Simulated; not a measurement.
System: Fe, space group Im-3m (No. 229).

Starting cell:
```yaml
crystal:
  lattice:
    - [2.83169, 0.00000, 0.00000]
    - [0.00000, 2.83169, 0.00000]
    - [0.00000, 0.00000, 2.83169]
  atoms:
    - { symbol: Fe, position: [0.00000, 0.00000, 0.00000] }
    - { symbol: Fe, position: [0.50000, 0.50000, 0.50000] }
```

One of the inputs:
```
crystal:
  lattice:
    - [2.8316863192, 0.0, 0.0]
    - [0.0, 2.8316863192, 0.0]
    - [0.0, 0.0, 2.8316863192]
  atoms:
    - { symbol: Fe, position: [0.0, 0.0, 0.0], spin: 2.44 }
    - { symbol: Fe, position: [0.5, 0.5, 0.5], spin: 2.44 }
basis:
  ecutwfc: 420
kpoints:
  mp_grid: { grid: [14, 14, 14] }
hamiltonian:
  xc: pbe
scf:
  occupations: { method: gaussian, width: 0.1 }
output:
  forces: true
  stress: true
  eigenvalues: true
  populations: true
magnetization:
  spin_polarized: true
```

How it was computed, with an electronic-structure code: energy, stress and cell of a relaxed crystal along a series of strains, atoms and what the cell freedom names relaxed within the symmetry; plane waves with PAW datasets, Γ-centred k mesh; energies extrapolated to zero smearing. Level: PBE, collinear spin. The state reached is ferromagnetic.

```tsv
setting	value
wave cutoff	420 eV
k mesh	14×14×14
occupations	Gaussian
smearing width	0.1 eV
strain kind	isotropic
cell freedom	cell held, all vectors scaled
```

Describe the result: the energy change and volume change against strain. The strain takes the values −4.5, −3.0, −1.5, 0.0, 1.5, 3.0, 4.5 %.

The energy rises on both sides of the starting structure, which is therefore the lowest of these points. The energy change is 151 meV/atom at strain −4.5 % and 100 meV/atom at 4.5 %; the lowest computed point is at strain 0.0 % (0 meV/atom), in a single well. The volume change rises from −12.90 % at strain −4.5 % to 14.12 % at 4.5 %. The solid is metallic at every point.

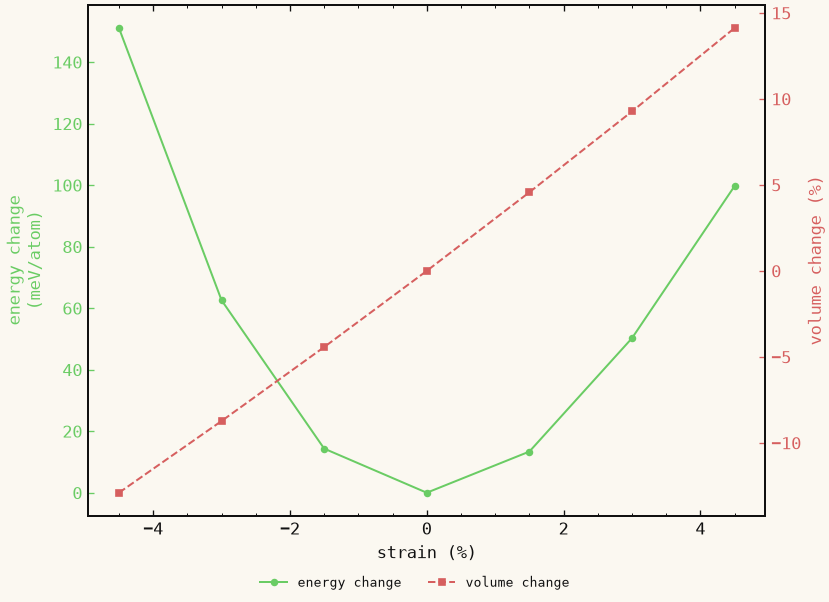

Time and hardware: 7 timed runs behind this (PBE single point; inputs of 2 atoms) took 7.6 to 14 s of wall time each (median 12 s), on one thread (processor not recorded). The program was a development build.
